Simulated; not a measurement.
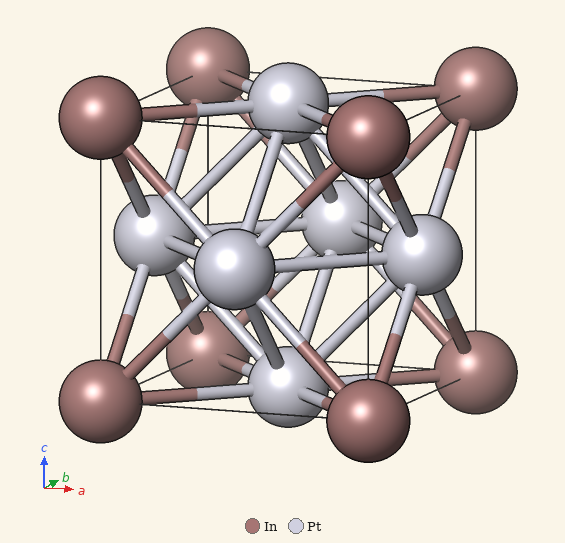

The image is a ball-and-stick drawing of a crystal, viewed slightly off an axis. Atoms at the boundary of the conventional unit cell (the box) are drawn once for each face, edge or corner they touch.

Treated as bonds: In–Pt up to 3.19 Å, Pt–Pt up to 3.19 Å (cut-off distances).

Work out the formula from the picture.

InPt$_{3}$. The cell holds 1 In, 3 Pt, counting shared atoms by their share.

Which of the Bravais lattices applies?

Primitive cubic.

Which space group does it belong to?

Pm-3m (No. 221), with In on 1a and Pt on 3c.

Which known structure type is this?

Cu₃Au (L1₂) type.

In how many dimensions do the bonds extend?

The bonds build a three-dimensional framework.

The cell started as a structure based on an entry of the Crystallography Open Database. The cell was then strained or its atoms displaced on purpose. A calculation with the program used it as input.

At this level of theory the run's own cell isn't at rest (stretched, at -6 GPa), so its distances can differ from those at equilibrium, the more so the softer the solid.

Timing: a run of the PBEsol single point behind this (4 atoms in its input) needed 10 s of wall time on one thread of Arm Neoverse V2, with a peak memory of 0.39 GiB. The host was shared, so the time is rough. The program was a development build.
